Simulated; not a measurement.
# Run report: Ga16HN16, geometry relaxation (part 3 of 3)

Ga16HN16 (defect cell, 33 atoms in the cell); DFT PBE, scalar-relativistic, plane waves, PAW, spin-polarised; cutoff 420 eV, 2×2×2 k-mesh, Gaussian smearing of 0.01 eV, collinear spins. The structure derives from a Materials Project entry. It belongs to a series of runs on one base structure; here: H interstitial, charge +0, atoms relaxed at the host's cell.

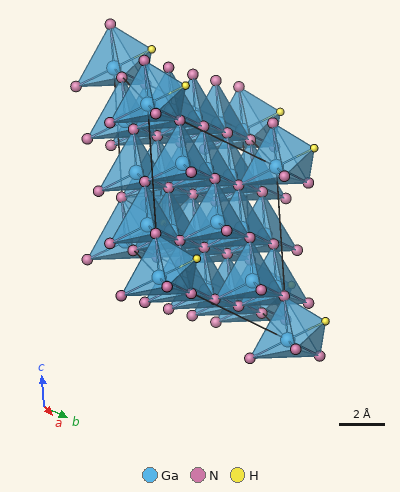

The geometry at step 3 of the log (polyhedral view of the cell of the calculation, seen slightly off an axis; polyhedra are completed across the faces of the cell).

What the program printed, continued:
```
  k-point 1 ↓: bands = ["-6.2287", "-5.7499", "-5.7317", "-5.7317", "-5.7152", "-5.6201", "-5.6135", "-5.6075", "-5.6075", "-5.5321", "-5.5303", "-5.4991", "-5.4991", "-5.4807", "-5.4710", "-5.4621", "-4.1510", "-4.1510", "-4.1430", "-4.1159", "-4.1059", "-4.1059", "-4.1019", "-4.0956", "-4.0934", "-4.0915", "-4.0915", "-4.0859", "-4.0859", "-4.0858", "-4.0852", "-4.0810", "-4.0774", "-4.0774", "-4.0744", "-4.0744", "-4.0739", "-4.0710", "-4.0692", "-4.0686",
      "-4.0686", "-4.0665", "-4.0227", "-4.0134", "-4.0134", "-4.0050", "-3.9739", "-3.9731", "-3.9713", "-3.9670", "-3.9670", "-3.9627", "-3.9535", "-3.9535", "-3.9252", "-3.9162", "-3.9162", "-3.9135", "-3.9084", "-3.9050", "-3.9050", "-3.8993", "-3.8922", "-3.8922", "-3.8875", "-3.8839", "-3.8784", "-3.8751", "-3.8751", "-3.8716", "-3.8681", "-3.8681", "-3.8678", "-3.8671", "-3.8636", "-3.8612", "-3.8612", "-3.8584", "-3.8396", "-3.8396",
      "-3.8308", "-3.4751", "-3.4563", "-3.4425", "-3.4425", "-2.8211", "-2.7691", "-2.7520", "-2.7479", "-2.7479", "-2.2121", "-2.2109", "-2.2109", "-2.1970", "-2.0782", "-2.0543", "2.5661", "3.0631", "3.0646", "3.0646", "3.4353", "3.4353", "3.5125", "3.6056", "3.6223", "3.6223", "4.1182", "4.8194", "5.0926", "5.0926", "5.1201", "5.3206", "5.3678", "5.3805", "5.3805", "6.0779", "6.1916", "6.2029", "6.2029", "6.9956",
      "6.9956", "7.0900", "7.1539", "7.1741", "7.1741", "7.2135", "7.2369", "7.2369", "7.2375", "7.3397", "7.3739", "7.3739", "7.3739", "7.7337", "8.2604", "8.2604", "8.2719", "8.2746", "8.3192", "8.3192", "8.3288", "8.3540", "8.8305", "8.8305", "10.4674", "12.5030", "13.3451", "13.8280", "14.1573", "14.3632", "14.3632", "14.4581", "14.5428", "14.5440", "14.5440", "14.5713", "15.0854", "15.7373", "15.7373", "15.8238",
      "15.9261", "16.4209", "16.4484", "16.4484", "16.6662", "16.6662", "16.7320", "16.7491", "16.9498", "16.9498", "16.9632", "17.0767", "17.1767", "17.1767", "17.1825", "18.1913", "18.7295", "18.7295", "18.7869"]
--- Relaxed structure (4 steps of the walk, 4 accepted, 0 SCFs on fresh bases) ---
  F+E_penalty+E_count = -66699.56699565 eV   max|allowed force component| = 1.088e-2 eV/Å
  atoms:
    - { symbol: Ga, position: [0.5005805476346578, -0.0010865011351443668, 0.5005805476346578] }
    - { symbol: Ga, position: [0.499487827758238, 0.24999999999999997, 0.24999999999999997] }
    - { symbol: Ga, position: [0.5005805476346578, 0.5005805476346578, -0.0010865011351443668] }
    - { symbol: Ga, position: [0.7516670487698021, 0.7516670487698021, 0.5010865011351443] }
    - { symbol: Ga, position: [0.5010865011351444, 0.7516670487698022, 0.7516670487698021] }
    - { symbol: Ga, position: [0.7483329512301977, -0.0005805476346577854, 0.24999999999999992] }
    - { symbol: Ga, position: [0.7483329512301977, 0.24999999999999992, -0.0005805476346577854] }
    - { symbol: Ga, position: [-0.0010865011351443668, 0.5005805476346578, 0.5005805476346578] }
    - { symbol: Ga, position: [0.7516670487698022, 0.5010865011351444, 0.7516670487698021] }
    - { symbol: Ga, position: [-0.0005805476346577854, 0.7483329512301977, 0.24999999999999992] }
    - { symbol: Ga, position: [0.0005121722417619134, 0.0005121722417619131, 0.0005121722417619134] }
    - { symbol: Ga, position: [0.24999999999999997, 0.24999999999999997, 0.499487827758238] }
    - { symbol: Ga, position: [-0.0005805476346577854, 0.24999999999999992, 0.7483329512301977] }
    - { symbol: Ga, position: [0.24999999999999997, 0.499487827758238, 0.24999999999999997] }
    - { symbol: Ga, position: [0.24999999999999992, 0.7483329512301977, -0.0005805476346577854] }
    - { symbol: Ga, position: [0.24999999999999992, -0.0005805476346577854, 0.7483329512301977] }
    - { symbol: N, position: [0.75, 0.0, 0.5] }
    - { symbol: N, position: [0.7499021603456024, 0.25, 0.25] }
    - { symbol: N, position: [0.75, 0.5, 0.0] }
    - { symbol: N, position: [0.0, 0.75, 0.5] }
    - { symbol: N, position: [0.7500978396543975, 0.7500978396543975, 0.7500978396543975] }
    - { symbol: N, position: [-0.003978967063913472, -0.003978967063913472, 0.24999999999999997] }
    - { symbol: N, position: [-0.003978967063913472, 0.24999999999999997, -0.003978967063913472] }
    - { symbol: N, position: [0.24999999999999997, 0.5039789670639134, 0.5039789670639134] }
    - { symbol: N, position: [0.0, 0.5, 0.75] }
    - { symbol: N, position: [0.25, 0.7499021603456024, 0.25] }
    - { symbol: N, position: [0.24999999999999997, -0.003978967063913472, -0.003978967063913472] }
    - { symbol: N, position: [0.5039789670639134, 0.24999999999999997, 0.5039789670639134] }
    - { symbol: N, position: [0.25, 0.25, 0.7499021603456024] }
    - { symbol: N, position: [0.5039789670639134, 0.5039789670639134, 0.24999999999999997] }
    - { symbol: N, position: [0.5, 0.75, 0.0] }
    - { symbol: N, position: [0.5, 0.0, 0.75] }
    - { symbol: H, position: [0.24999999999999997, 0.24999999999999997, 0.24999999999999997] }
--- Löwdin populations: 33 sites ---
  site symbol       q [e]    m [muB]
     0     Ga     12.2480     0.0027
     1     Ga     12.2709    -0.0053
     2     Ga     12.2480     0.0027
     3     Ga     12.2480     0.0027
     4     Ga     12.2480     0.0027
     5     Ga     12.2480     0.0027
     6     Ga     12.2480     0.0027
     7     Ga     12.2480     0.0027
     8     Ga     12.2480     0.0027
     9     Ga     12.2480     0.0027
    10     Ga     12.2709    -0.0053
    11     Ga     12.2709    -0.0053
    12     Ga     12.2480     0.0027
    13     Ga     12.2709    -0.0053
    14     Ga     12.2480     0.0027
    15     Ga     12.2480     0.0027
    16      N      5.7166     0.0121
    17      N      5.7131     0.0055
    18      N      5.7166     0.0121
    19      N      5.7166     0.0121
    20      N      5.7131     0.0055
    21      N      5.7083     0.0721
    22      N      5.7083     0.0721
    23      N      5.7083     0.0721
    24      N      5.7166     0.0121
    25      N      5.7131     0.0055
    26      N      5.7083     0.0721
    27      N      5.7083     0.0721
    28      N      5.7131     0.0055
    29      N      5.7083     0.0721
    30      N      5.7166     0.0121
    31      N      5.7166     0.0121
    32      H      0.9668     0.4472
  spilling = 0.001982 (of n_electrons = 289.000000)
```

File populations.tsv:
```
# site	symbol	l	j	q_up	q_dn
# orbitals = lowdin
# n_electrons = 289.000000
# spilling = 0.001982
0	Ga	0_4S	-	0.419236	0.419680
0	Ga	1_4P	-	0.716344	0.713559
0	Ga	2_3D	-	4.989758	4.989380
1	Ga	0_4S	-	0.419534	0.422561
1	Ga	1_4P	-	0.722320	0.727041
1	Ga	2_3D	-	4.990987	4.988501
2	Ga	0_4S	-	0.419236	0.419680
2	Ga	1_4P	-	0.716344	0.713559
2	Ga	2_3D	-	4.989758	4.989380
3	Ga	0_4S	-	0.419236	0.419680
3	Ga	1_4P	-	0.716344	0.713559
3	Ga	2_3D	-	4.989758	4.989380
4	Ga	0_4S	-	0.419236	0.419680
4	Ga	1_4P	-	0.716344	0.713559
4	Ga	2_3D	-	4.989758	4.989380
5	Ga	0_4S	-	0.419236	0.419680
5	Ga	1_4P	-	0.716344	0.713559
5	Ga	2_3D	-	4.989758	4.989380
6	Ga	0_4S	-	0.419236	0.419680
6	Ga	1_4P	-	0.716344	0.713559
6	Ga	2_3D	-	4.989758	4.989380
7	Ga	0_4S	-	0.419236	0.419680
7	Ga	1_4P	-	0.716344	0.713559
7	Ga	2_3D	-	4.989758	4.989380
8	Ga	0_4S	-	0.419236	0.419680
8	Ga	1_4P	-	0.716344	0.713559
8	Ga	2_3D	-	4.989758	4.989380
9	Ga	0_4S	-	0.419236	0.419680
9	Ga	1_4P	-	0.716344	0.713559
9	Ga	2_3D	-	4.989758	4.989380
10	Ga	0_4S	-	0.419534	0.422561
10	Ga	1_4P	-	0.722320	0.727041
10	Ga	2_3D	-	4.990987	4.988501
11	Ga	0_4S	-	0.419534	0.422561
11	Ga	1_4P	-	0.722320	0.727041
11	Ga	2_3D	-	4.990987	4.988501
12	Ga	0_4S	-	0.419236	0.419680
12	Ga	1_4P	-	0.716344	0.713559
12	Ga	2_3D	-	4.989758	4.989380
13	Ga	0_4S	-	0.419534	0.422561
13	Ga	1_4P	-	0.722320	0.727041
13	Ga	2_3D	-	4.990987	4.988501
14	Ga	0_4S	-	0.419236	0.419680
14	Ga	1_4P	-	0.716344	0.713559
14	Ga	2_3D	-	4.989758	4.989380
15	Ga	0_4S	-	0.419236	0.419680
15	Ga	1_4P	-	0.716344	0.713559
15	Ga	2_3D	-	4.989758	4.989380
16	N	0_2S	-	0.710644	0.710046
16	N	1_2P	-	2.153682	2.142190
17	N	0_2S	-	0.713099	0.710972
17	N	1_2P	-	2.146171	2.142818
18	N	0_2S	-	0.710644	0.710046
18	N	1_2P	-	2.153682	2.142190
19	N	0_2S	-	0.710644	0.710046
19	N	1_2P	-	2.153682	2.142190
20	N	0_2S	-	0.713099	0.710972
20	N	1_2P	-	2.146171	2.142818
21	N	0_2S	-	0.720336	0.714021
21	N	1_2P	-	2.169836	2.104065
22	N	0_2S	-	0.720336	0.714021
22	N	1_2P	-	2.169836	2.104065
23	N	0_2S	-	0.720336	0.714021
23	N	1_2P	-	2.169836	2.104065
24	N	0_2S	-	0.710644	0.710046
24	N	1_2P	-	2.153682	2.142190
25	N	0_2S	-	0.713099	0.710972
25	N	1_2P	-	2.146171	2.142818
26	N	0_2S	-	0.720336	0.714021
26	N	1_2P	-	2.169836	2.104065
27	N	0_2S	-	0.720336	0.714021
27	N	1_2P	-	2.169836	2.104065
28	N	0_2S	-	0.713099	0.710972
28	N	1_2P	-	2.146171	2.142818
29	N	0_2S	-	0.720336	0.714021
29	N	1_2P	-	2.169836	2.104065
30	N	0_2S	-	0.710644	0.710046
30	N	1_2P	-	2.153682	2.142190
31	N	0_2S	-	0.710644	0.710046
31	N	1_2P	-	2.153682	2.142190
32	H	0_1S	-	0.706965	0.259800
```

Trajectory as extended XYZ (Å, eV, eV/Å), 4 frames, from step=1 to step=4:
```
33
Lattice="-4.5485 4.5485 4.5485 4.5485 -4.5485 4.5485 4.5485 4.5485 -4.5485" Properties=species:S:1:pos:R:3:forces:R:3 step=1 energy=-66699.50141
Ga    0.0000    4.5485    0.0000    0.0175   0.0325   0.0175
Ga    0.0000    2.2742    2.2742   -0.0169   0.0169   0.0169
Ga    0.0000    0.0000    4.5485    0.0175   0.0175   0.0325
Ga    2.2742    2.2742    4.5485   -0.0175  -0.0175   0.0325
Ga    4.5485    2.2742    2.2742    0.0325  -0.0175  -0.0175
Ga   -2.2742    4.5485    2.2742   -0.0175   0.0175  -0.0325
Ga   -2.2742    2.2742    4.5485   -0.0175  -0.0325   0.0175
Ga    4.5485    0.0000    0.0000    0.0325   0.0175   0.0175
Ga    2.2742    4.5485    2.2742   -0.0175   0.0325  -0.0175
Ga    4.5485   -2.2742    2.2742    0.0175  -0.0175  -0.0325
Ga    0.0000    0.0000    0.0000   -0.0169  -0.0169  -0.0169
Ga    2.2742    2.2742    0.0000    0.0169   0.0169  -0.0169
Ga    4.5485    2.2742   -2.2742    0.0175  -0.0325  -0.0175
Ga    2.2742    0.0000    2.2742    0.0169  -0.0169   0.0169
Ga    2.2742   -2.2742    4.5485   -0.0325  -0.0175   0.0175
Ga    2.2742    4.5485   -2.2742   -0.0325   0.0175  -0.0175
N    -1.1371    5.6856    1.1371    0.0000   0.0000   0.0000
N    -1.1371    3.4114    3.4114    0.0007  -0.0007  -0.0007
N    -1.1371    1.1371    5.6856    0.0000   0.0000   0.0000
N     5.6856   -1.1371    1.1371    0.0000   0.0000   0.0000
N     3.4114    3.4114    3.4114    0.0007   0.0007   0.0007
N     1.1371    1.1371   -1.1371    0.0000   0.0000  -0.5996
N     1.1371   -1.1371    1.1371    0.0000  -0.5996   0.0000
N     3.4114    1.1371    1.1371    0.5996   0.0000   0.0000
N     5.6856    1.1371   -1.1371    0.0000   0.0000   0.0000
N     3.4114   -1.1371    3.4114   -0.0007   0.0007  -0.0007
N    -1.1371    1.1371    1.1371   -0.5996   0.0000   0.0000
N     1.1371    3.4114    1.1371    0.0000   0.5996   0.0000
N     3.4114    3.4114   -1.1371   -0.0007  -0.0007   0.0007
N     1.1371    1.1371    3.4114    0.0000   0.0000   0.5996
N     1.1371   -1.1371    5.6856    0.0000   0.0000   0.0000
N     1.1371    5.6856   -1.1371    0.0000   0.0000   0.0000
H     1.1371    1.1371    1.1371    0.0000   0.0000   0.0000
33
Lattice="-4.5485 4.5485 4.5485 4.5485 -4.5485 4.5485 4.5485 4.5485 -4.5485" Properties=species:S:1:pos:R:3:forces:R:3 step=2 energy=-66699.55755
Ga   -0.0053    4.5550   -0.0053    0.0263   0.0158   0.0263
Ga    0.0051    2.2691    2.2691   -0.0367   0.0367   0.0367
Ga   -0.0053   -0.0053    4.5550    0.0263   0.0263   0.0158
Ga    2.2796    2.2796    4.5550   -0.0263  -0.0263   0.0158
Ga    4.5550    2.2796    2.2796    0.0158  -0.0263  -0.0263
Ga   -2.2689    4.5432    2.2677   -0.0263   0.0263  -0.0158
Ga   -2.2689    2.2677    4.5432   -0.0263  -0.0158   0.0263
Ga    4.5550   -0.0053   -0.0053    0.0158   0.0263   0.0263
Ga    2.2796    4.5550    2.2796   -0.0263   0.0158  -0.0263
Ga    4.5432   -2.2689    2.2677    0.0263  -0.0263  -0.0158
Ga    0.0051    0.0051    0.0051   -0.0367  -0.0367  -0.0367
Ga    2.2691    2.2691    0.0051    0.0367   0.0367  -0.0367
Ga    4.5432    2.2677   -2.2689    0.0263  -0.0158  -0.0263
Ga    2.2691    0.0051    2.2691    0.0367  -0.0367   0.0367
Ga    2.2677   -2.2689    4.5432   -0.0158  -0.0263   0.0263
Ga    2.2677    4.5432   -2.2689   -0.0158   0.0263  -0.0263
N    -1.1371    5.6856    1.1371    0.0000   0.0000   0.0000
N    -1.1323    3.4065    3.4065   -0.0360   0.0360   0.0360
N    -1.1371    1.1371    5.6856    0.0000   0.0000   0.0000
N     5.6856   -1.1371    1.1371    0.0000   0.0000   0.0000
N     3.4162    3.4162    3.4162   -0.0360  -0.0360  -0.0360
N     1.1371    1.1371   -1.1616    0.0000   0.0000  -0.2134
N     1.1371   -1.1616    1.1371    0.0000  -0.2134   0.0000
N     3.4359    1.1371    1.1371    0.2134   0.0000   0.0000
N     5.6856    1.1371   -1.1371    0.0000   0.0000   0.0000
N     3.4065   -1.1323    3.4065    0.0360  -0.0360   0.0360
N    -1.1616    1.1371    1.1371   -0.2134   0.0000   0.0000
N     1.1371    3.4359    1.1371    0.0000   0.2134   0.0000
N     3.4065    3.4065   -1.1323    0.0360   0.0360  -0.0360
N     1.1371    1.1371    3.4359    0.0000   0.0000   0.2134
N     1.1371   -1.1371    5.6856    0.0000   0.0000   0.0000
N     1.1371    5.6856   -1.1371    0.0000   0.0000   0.0000
H     1.1371    1.1371    1.1371    0.0000   0.0000   0.0000
33
Lattice="-4.5485 4.5485 4.5485 4.5485 -4.5485 4.5485 4.5485 4.5485 -4.5485" Properties=species:S:1:pos:R:3:forces:R:3 step=3 energy=-66699.56700
Ga   -0.0049    4.5587   -0.0049    0.0032  -0.0107   0.0032
Ga    0.0023    2.2719    2.2719   -0.0075   0.0075   0.0075
Ga   -0.0049   -0.0049    4.5587    0.0032   0.0032  -0.0107
Ga    2.2792    2.2792    4.5587   -0.0032  -0.0032  -0.0107
Ga    4.5587    2.2792    2.2792   -0.0107  -0.0032  -0.0032
Ga   -2.2693    4.5435    2.2640   -0.0032   0.0032   0.0107
Ga   -2.2693    2.2640    4.5435   -0.0032   0.0107   0.0032
Ga    4.5587   -0.0049   -0.0049   -0.0107   0.0032   0.0032
Ga    2.2792    4.5587    2.2792   -0.0032  -0.0107  -0.0032
Ga    4.5435   -2.2693    2.2640    0.0032  -0.0032   0.0107
Ga    0.0023    0.0023    0.0023   -0.0075  -0.0075  -0.0075
Ga    2.2719    2.2719    0.0023    0.0075   0.0075  -0.0075
Ga    4.5435    2.2640   -2.2693    0.0032   0.0107  -0.0032
Ga    2.2719    0.0023    2.2719    0.0075  -0.0075   0.0075
Ga    2.2640   -2.2693    4.5435    0.0107  -0.0032   0.0032
Ga    2.2640    4.5435   -2.2693    0.0107   0.0032  -0.0032
N    -1.1371    5.6856    1.1371    0.0000   0.0000   0.0000
N    -1.1367    3.4109    3.4109    0.0109  -0.0109  -0.0109
N    -1.1371    1.1371    5.6856    0.0000   0.0000   0.0000
N     5.6856   -1.1371    1.1371    0.0000   0.0000   0.0000
N     3.4118    3.4118    3.4118    0.0109   0.0109   0.0109
N     1.1371    1.1371   -1.1733    0.0000   0.0000  -0.0099
N     1.1371   -1.1733    1.1371    0.0000  -0.0099   0.0000
N     3.4476    1.1371    1.1371    0.0099   0.0000   0.0000
N     5.6856    1.1371   -1.1371    0.0000   0.0000   0.0000
N     3.4109   -1.1367    3.4109   -0.0109   0.0109  -0.0109
N    -1.1733    1.1371    1.1371   -0.0099   0.0000   0.0000
N     1.1371    3.4476    1.1371    0.0000   0.0099   0.0000
N     3.4109    3.4109   -1.1367   -0.0109  -0.0109   0.0109
N     1.1371    1.1371    3.4476    0.0000   0.0000   0.0099
N     1.1371   -1.1371    5.6856    0.0000   0.0000   0.0000
N     1.1371    5.6856   -1.1371    0.0000   0.0000   0.0000
H     1.1371    1.1371    1.1371    0.0000   0.0000   0.0000
33
Lattice="-4.5485 4.5485 4.5485 4.5485 -4.5485 4.5485 4.5485 4.5485 -4.5485" Properties=species:S:1:pos:R:3:forces:R:3 step=4 energy=-66699.56700
Ga   -0.0049    4.5587   -0.0049    0.0032  -0.0107   0.0032
Ga    0.0023    2.2719    2.2719   -0.0075   0.0075   0.0075
Ga   -0.0049   -0.0049    4.5587    0.0032   0.0032  -0.0107
Ga    2.2792    2.2792    4.5587   -0.0032  -0.0032  -0.0107
Ga    4.5587    2.2792    2.2792   -0.0107  -0.0032  -0.0032
Ga   -2.2693    4.5435    2.2640   -0.0032   0.0032   0.0107
Ga   -2.2693    2.2640    4.5435   -0.0032   0.0107   0.0032
Ga    4.5587   -0.0049   -0.0049   -0.0107   0.0032   0.0032
Ga    2.2792    4.5587    2.2792   -0.0032  -0.0107  -0.0032
Ga    4.5435   -2.2693    2.2640    0.0032  -0.0032   0.0107
Ga    0.0023    0.0023    0.0023   -0.0075  -0.0075  -0.0075
Ga    2.2719    2.2719    0.0023    0.0075   0.0075  -0.0075
Ga    4.5435    2.2640   -2.2693    0.0032   0.0107  -0.0032
Ga    2.2719    0.0023    2.2719    0.0075  -0.0075   0.0075
Ga    2.2640   -2.2693    4.5435    0.0107  -0.0032   0.0032
Ga    2.2640    4.5435   -2.2693    0.0107   0.0032  -0.0032
N    -1.1371    5.6856    1.1371    0.0000   0.0000   0.0000
N    -1.1367    3.4109    3.4109    0.0109  -0.0109  -0.0109
N    -1.1371    1.1371    5.6856    0.0000   0.0000   0.0000
N     5.6856   -1.1371    1.1371    0.0000   0.0000   0.0000
N     3.4118    3.4118    3.4118    0.0109   0.0109   0.0109
N     1.1371    1.1371   -1.1733    0.0000   0.0000  -0.0100
N     1.1371   -1.1733    1.1371    0.0000  -0.0100   0.0000
N     3.4476    1.1371    1.1371    0.0100   0.0000   0.0000
N     5.6856    1.1371   -1.1371    0.0000   0.0000   0.0000
N     3.4109   -1.1367    3.4109   -0.0109   0.0109  -0.0109
N    -1.1733    1.1371    1.1371   -0.0100   0.0000   0.0000
N     1.1371    3.4476    1.1371    0.0000   0.0100   0.0000
N     3.4109    3.4109   -1.1367   -0.0109  -0.0109   0.0109
N     1.1371    1.1371    3.4476    0.0000   0.0000   0.0100
N     1.1371   -1.1371    5.6856    0.0000   0.0000   0.0000
N     1.1371    5.6856   -1.1371    0.0000   0.0000   0.0000
H     1.1371    1.1371    1.1371    0.0000   0.0000   0.0000
```

Results in brief:

```json
{"quantity": "outcome", "value": "converged"}
{"quantity": "electrons treated", "value": "289"}
{"quantity": "free energy", "value": "−66699.5670 eV"}
{"quantity": "Fermi energy", "value": "9.944 eV"}
{"quantity": "gap on the k-point mesh", "value": "0.90 eV"}
{"quantity": "net moment of the cell", "value": "1.00 μB"}
{"quantity": "integrated absolute moment", "value": "1.08 μB"}
{"quantity": "final volume", "value": "376.41 Å³"}
{"quantity": "largest force (length of the vector) at the end", "value": "0.019 eV/Å"}
{"quantity": "hardware", "value": "4 threads of an x86-64 CPU, shared host"}
{"quantity": "wall time", "value": "66 s (CPU time 3.9 min)"}
{"quantity": "peak memory", "value": "1.6 GiB"}
```
